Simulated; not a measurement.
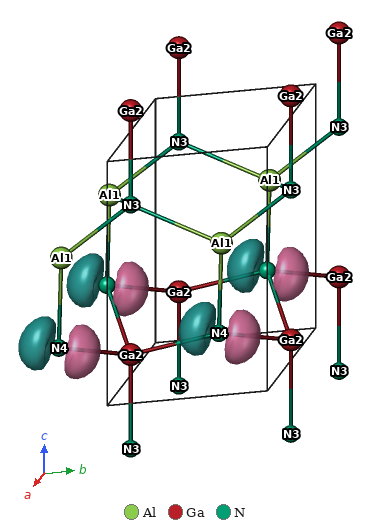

AlGaN$_{2}$: one atom of the 4-atom cell (and its periodic copies) was moved a little. Density after less density before, teal at +0.15 and pink at −0.15 e/Å³, seen at an oblique angle; cell a = 3.15 Å, b = 3.15 Å, c = 5.10 Å, α = 90.00°, β = 90.00°, γ = 120.00°. The lobes lie largely inside the PAW sphere, where the density is a smoothed one.

Space group P3m1. The cell comes from a database of computed structures, not from a measurement.

Method: DFT r2SCAN, scalar-relativistic, plane waves, PAW.

Q: Find the displaced atom and its direction.

A: N4 moved towards the teal lobe, to the left in the picture. In the run the shift was 0.05 Å roughly along [−1 −2 0] in the axes of the cell drawn.

Q: What restoring force does the calculation give for this move?

A: The force on it changes by 0.78 eV/Å along the move, against it: a stiffness of about 16 eV/Å² for this sublattice shift.

Run times: 59 s (moved atom) and 34 s (base cell), on 2 threads of AMD EPYC 7R43 64-Core Processor (Zen 3) (shared host).
